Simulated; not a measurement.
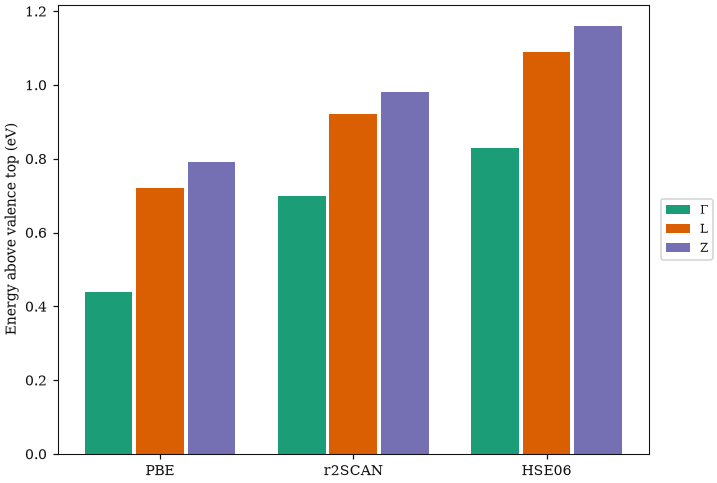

Lowest conduction level at each named k point, counted from the valence-band top at Γ, by several methods on one cell of Bi$_{2}$Te$_{3}$, space group C2/m, 5 atoms in the primitive cell, relaxed with r2SCAN+rVV10, then under −0.92 % uniaxial x strain; a = 10.75 Å, b = 10.75 Å, c = 10.75 Å, α = 23.51°, β = 23.51°, γ = 23.35°. All runs are without spin-orbit coupling and carry no moments. Points keep the names that they have in the unstrained cell. The names follow the standardised cell of this lattice; in reduced coordinates of the cell that was run, L is (0.5, 0, 0) and Z is (0.5, 0.5, 0.5).

Does HSE06 shift these levels rigidly from PBE?

Answer. The shifts are +0.39 eV at Γ, +0.37 eV at L and +0.37 eV at Z, and at points that aren't plotted +0.36 eV (F): over the named points that both runs hold, a spread of 0.03 eV on a mean of 0.37 eV, so one shift describes them well.

How do the methods rank at Γ?

Answer. From low to high: PBE 0.44, r2SCAN 0.70, HSE06 0.83 eV.

Do the methods agree on which of these conduction levels is lowest?

Answer. Yes: all put it at Γ.

```csv
method,program,Γ (eV),L (eV),Z (eV)
PBE,unnamed code,0.44,0.72,0.79
r2SCAN,unnamed code,0.70,0.92,0.98
HSE06,unnamed code,0.83,1.09,1.16
```

Settings. PBE: built-in PAW set, 8×8×8 k mesh, 420 eV cutoff, Fermi-Dirac smearing of 0.02 eV. r2SCAN: built-in PAW set, 8×8×8 k mesh, 500 eV cutoff, fixed occupations. HSE06: built-in PAW set, 4×4×4 k mesh, 420 eV cutoff, fixed occupations.

With spin-orbit coupling the bands at Γ invert, which makes this a topological insulator. Spin-orbit coupling is left out, which matters for Bi and Te. r2SCAN and HSE06: the PAW data sets were made with another functional. HSE06: the k mesh is thin for exact exchange. The names follow the standardised cell of this lattice; in reduced coordinates of the cell that was run, F is (0.5, 0, 0.5).

Wall-clock times with 5 atoms in the input: PBE single point, 19 s; r2SCAN single point, 36 s; HSE06 single point, 3.5 min. They ran on 4 threads of Arm Neoverse V1. Launch command: `dft run input.yaml --threads 4 --pin off --max-ram 4608MiB --backend cpu --events-out ev --progress --plain --runs-dir out`. The times give a sense of scale, and aren't a controlled comparison. The hosts were shared with other jobs. The program was a development build.
